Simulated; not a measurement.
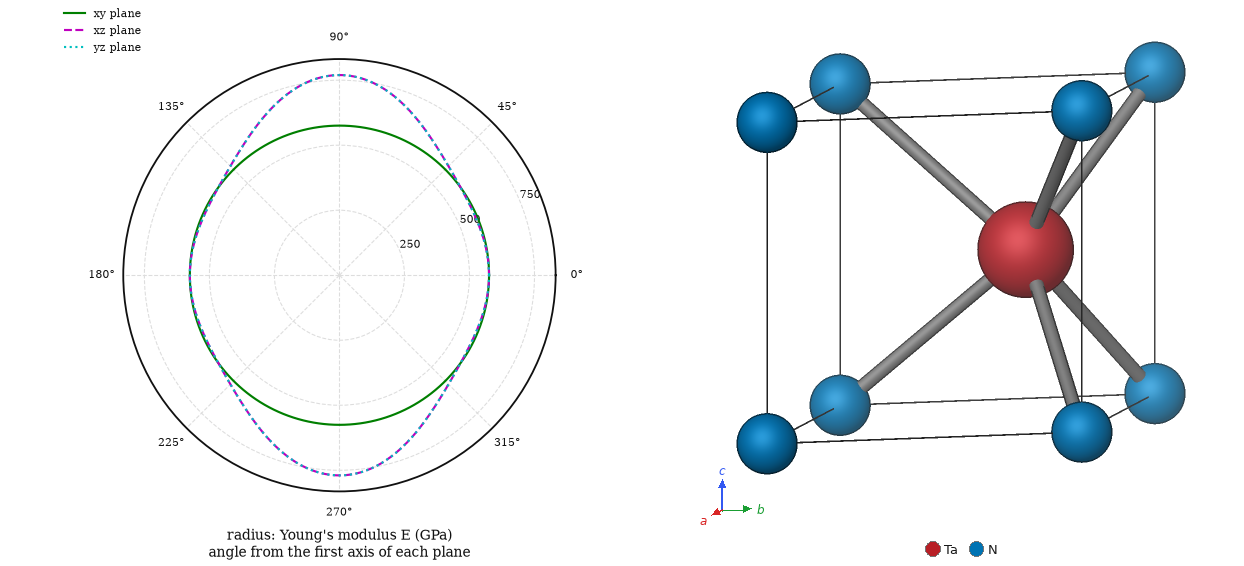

The picture above shows the Young's modulus as a function of direction in the xy, xz and yz planes for TaN, space group P-6m2 (No. 187). The cell is drawn beside the plot.

Structure:
```yaml
crystal:
  lattice:
    - [2.94136, 0.00000, 0.00000]
    - [-1.47068, 2.54729, 0.00000]
    - [0.00000, 0.00000, 2.88993]
  atoms:
    - { symbol: Ta, position: [0.33333, 0.66667, 0.50000] }
    - { symbol: N, position: [0.00000, 0.00000, 0.00000] }
```

Calculation: elastic stress-strain coefficients at zero temperature from small strains of the given cell, Voigt order xx yy zz yz xz xy, Cartesian axes of the cell vectors; plane waves with PAW datasets, Γ-centred k mesh. Level: PBE, no spin polarisation.

| setting | value |
| --- | --- |
| wave cutoff | 420 eV |
| k mesh | 18×18×14 |
| occupations | Fermi–Dirac |
| smearing width | 0.15 eV |
| ions | relaxed |
| strain amplitude | 0.005 |

This calculation gives: bulk modulus 349.9 GPa, shear modulus 246.7 GPa, least Young's modulus over all directions 568.8 GPa and largest 769.7 GPa.

Now the cell is compressed by 1.4 % in volume, to 10.68 Å³/atom, with its shape relaxed. Predict the effect.

The bulk modulus rises from 349.9 to 371.2 GPa (+6.1 %), the shear modulus rises from 246.7 to 256.3 GPa (+3.9 %), the least Young's modulus over all directions rises from 568.8 to 593.3 GPa (+4.3 %) and the largest rises from 769.7 to 796.6 GPa (+3.5 %). The shift of the bulk modulus amounts to a pressure derivative K′ = −d ln K/d ln V of 4.25.

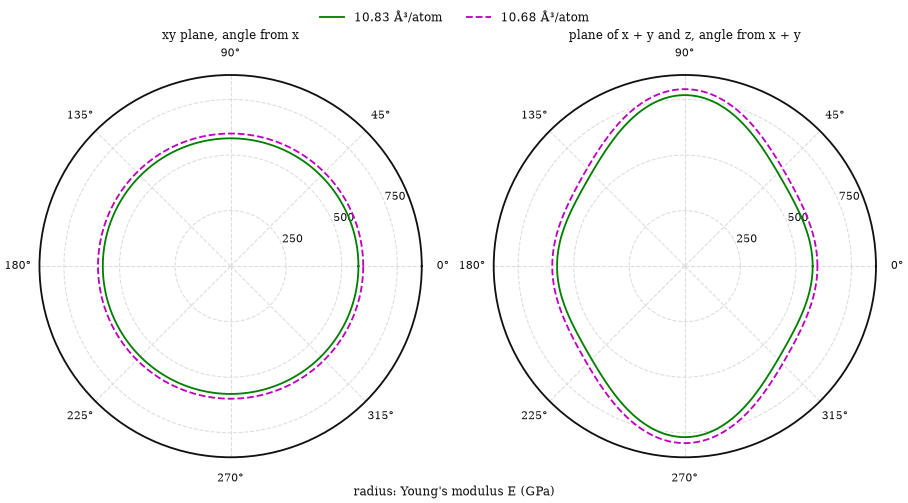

The two results together.

For both, limits of the calculation: metal sensitive to the k mesh.

Of two timed runs behind this (PBE elastic-constant; inputs of 2 atoms), the shorter needed 9.8 min of wall time and the longer 9.9 min, on one thread of Intel Xeon Platinum 8488C (Sapphire Rapids). Launch command: `dft run input.yaml --threads 1 --pin off --max-ram 3072MiB --backend cpu --events-out ev --progress --plain --runs-dir out`. The hosts were shared, and the program was a development build.
